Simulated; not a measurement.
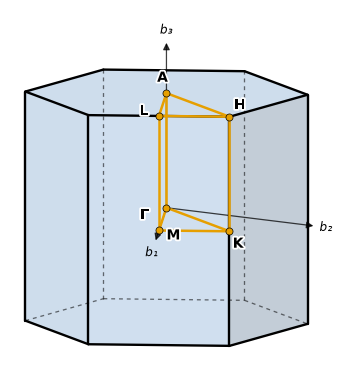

Crystal: Ba, the geometry relaxed with DFT r2SCAN, scalar-relativistic, plane waves, PAW. The first Brillouin zone and its special points. The drawing is computed from the coordinates (standard cell, symmetry found to 0.002 Å).

Space group P6/mmm, No. 191; a = 4.283 Å, b = 4.283 Å, c = 3.894 Å, α = 90.00°, β = 90.00°, γ = 120.00°.

Labels and path follow the convention of Hinuma et al. (2017), as computed by seekpath; the arrows show the directions of the reciprocal primitive vectors b₁, b₂, b₃, in which coordinates are given; lengths include the factor 2π.

### List the special points with their coordinates and distances from Γ.

```
point   k₁   k₂   k₃  length of k (1/Å)
    Γ    0    0    0              0.000
    A    0    0  1/2              0.807
    K  1/3  1/3    0              0.978
    H  1/3  1/3  1/2              1.268
    M  1/2    0    0              0.847
    L  1/2    0  1/2              1.170
```

### What is the zone's volume?

(2π)³ over the primitive cell's volume of 61.85 Å³: 4.01 Å⁻³.

Cost: the r2SCAN cell relaxation behind this took 50 s of wall time on one thread (processor not recorded). The program was a development build.
